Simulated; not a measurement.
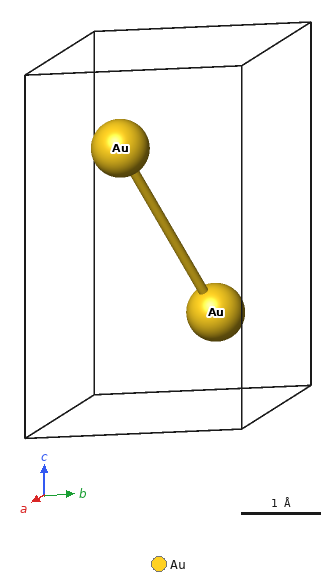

Normal modes of a crystal of Au, space group P6₃/mmc (No. 194), at the zone centre. A ball-and-stick model of the conventional cell, seen slightly off an axis. Lengths and directions refer to the drawn axes.

These are results of DFT LDA, scalar-relativistic, plane waves, PAW, not measurements. Settings: plane-wave cutoff 420 eV; k-point mesh 18 × 18 × 10; occupations fermi dirac; smearing width 0.15 eV; no spin polarisation.

The frequencies depend somewhat on the k-mesh and the smearing.

Q: List the optical modes.

A: The calculation's cell holds 2 atoms, so there are 3 optical modes, in 2 levels when close ones are counted together. The optical modes span E₂g + B₁g. No level is unstable.

```csv
level,symmetry,frequency (cm⁻¹),activity
1,E₂g,40,Raman-active
2,B₁g,152,silent
```

The modes drawn as arrows (one member of each degenerate set):

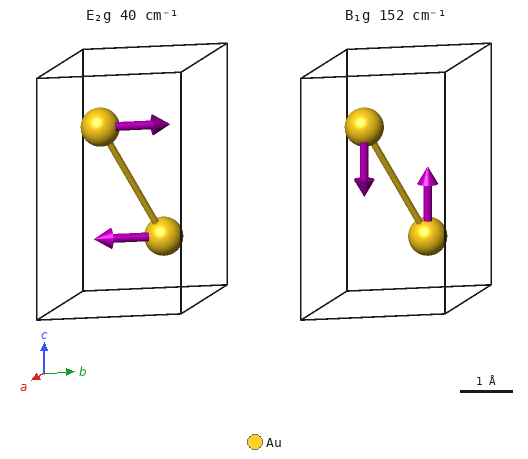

A run of the LDA phonon calculation behind this needed 97 s on one thread of Arm Neoverse V2, with a peak memory of 1.2 GiB. Command: `dft run input.yaml --threads 1 --pin off --max-ram 3072MiB --backend cpu --events-out ev --progress --plain --runs-dir out`. The host was shared with other jobs. The program was a development build.
